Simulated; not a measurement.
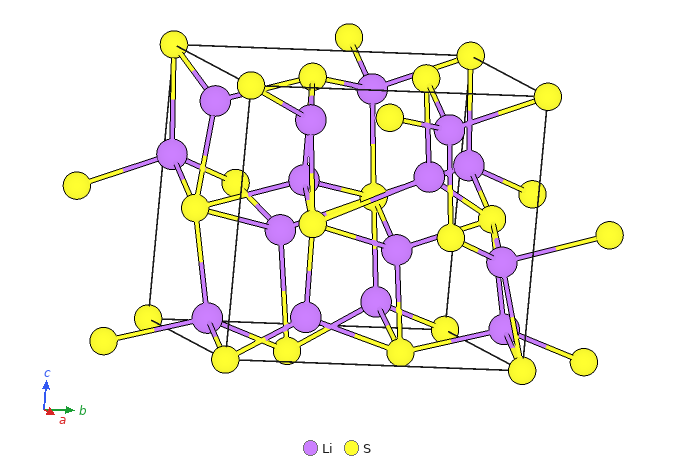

Shown here is a ball-and-stick view of the crystal, taken slightly off an axis. One unit cell is framed, with atoms on its boundary repeated. Some atoms of the next cells are drawn as well. Cell: a = 7.128 Å, b = 7.128 Å, c = 7.128 Å, α = 80.41°, β = 70.53°, γ = 60.00°.

Caption:

Its composition is Li2S. The structure is triclinic, space group P1. Cell content 12 Li, 6 S; Z = 6.

Provenance: a structure as deposited in the Crystallography Open Database. The cell is a frame of a molecular-dynamics run on it. It was run through an electronic-structure code as a DFT input.

At this level of theory the cell isn't at rest (force components up to 1.7 eV/Å), so its distances can differ from those at equilibrium, the more so the softer the solid.
